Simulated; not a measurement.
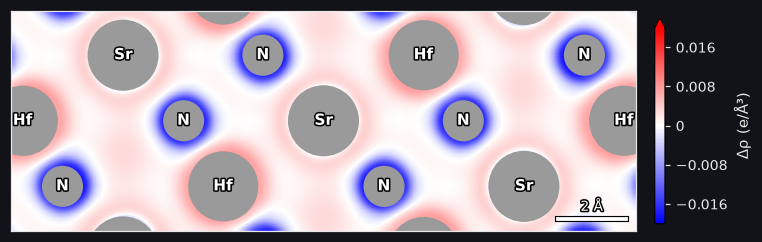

SrHfN2: difference of two self-consistent densities at the same geometry, ρ(LDA) − ρ(PBE), on the (110) plane of the conventional cell. Grey discs cover the cores, where the PAW densities can't be compared. Cores are masked to 1.0 Å (Sr), 1.0 Å (Hf) and 0.6 Å (N).

Space group R-3m. The cell comes from a database of computed structures, not from a measurement.

Both runs: unnamed code, scalar-relativistic, plane waves and PAW, same cutoff, k-points and PAW files (made with PBE).

What differs between the two levels of theory?

Answer. Against PBE, and outside the masked cores, the largest gain lies at the edge of the masked core of Hf, and the largest loss lies at the edge of the masked core of N. Bader charges are Sr +1.35, Hf +2.27 and N −1.81 e with PBE and Sr +1.33, Hf +2.20 and N −1.76 e with LDA. At this volume the pressure is 0 GPa with PBE and −9 GPa with LDA. The gap on the mesh is 0.31 eV with PBE and 0.20 eV with LDA.

Run times: of two timed runs behind this (inputs of 4 atoms), the shorter took 60 s of wall time and the longer 70 s, on one thread of Arm Neoverse V1. The hosts were shared, and the program was a development build.
